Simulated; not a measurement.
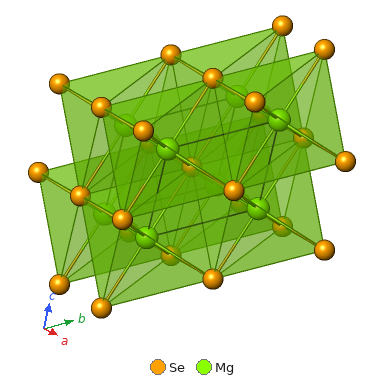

System: MgSe, space group Fm-3m (No. 225). The picture shows the cell.

Starting cell:
```
CELL_PARAMETERS angstrom
0.00000 2.72550 2.72550
2.72550 0.00000 2.72550
2.72550 2.72550 0.00000
ATOMIC_POSITIONS crystal
Se 0.50000 0.50000 0.50000
Mg 0.00000 0.00000 0.00000
```

Computed with an electronic-structure code: plane-wave DFT, no spin polarisation; elastic constants in Voigt order on the axes of the given cell. Level: LDA.

- k mesh: 6×6×6
- occupations: fixed
- potentials: built-in PAW
- wave cutoff: 420 eV
- density cutoff: 1680 eV
- program settings: xc grid level 1

What does the calculation give for the sound velocities against the direction of travel in the xz plane, from the elastic constants and the density?

Along x the longitudinal wave runs at 5.23 km/s and the transverse ones at 3.23 and 3.23 km/s, the same along y and z; along x + y they run at 5.29, 3.23 and 3.13 km/s (density 4.24 g/cm³). Over all directions E runs from 101 to 107 GPa, a ratio of 1.05, so the solid is nearly isotropic. E is 101 GPa along x, y and z alike, and 107 GPa along the body diagonal x + y + z. The Hill averages are K = 60 GPa and G = 43 GPa; K/G = 1.40.

Stiffness matrix C (GPa), Voigt order:
```tsv
	xx	yy	zz	yz	xz	xy
xx	115.7	32.7	32.7	0.0	0.0	0.0
yy	32.7	115.7	32.7	0.0	0.0	0.0
zz	32.7	32.7	115.7	0.0	0.0	0.0
yz	0.0	0.0	0.0	44.2	0.0	0.0
xz	0.0	0.0	0.0	0.0	44.2	0.0
xy	0.0	0.0	0.0	0.0	0.0	44.2
```

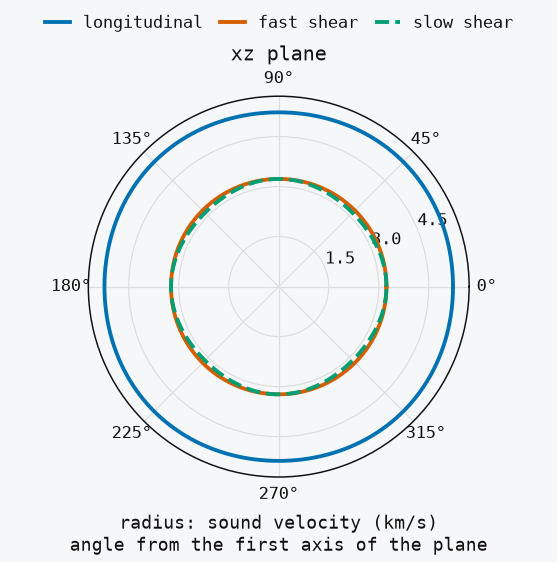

Timing: the LDA elastic-constant run behind this (2 atoms in its input) took 1.2 s of wall time on 2 threads of AMD EPYC 9R45 (Zen 5), with a peak memory of 0.38 GiB. Command: `dft run input.yaml --threads 2 --pin off --max-ram 5632MiB --backend cpu --events-out ev --progress --plain --runs-dir out`. The host was shared, so the time is rough. The program was a development build.
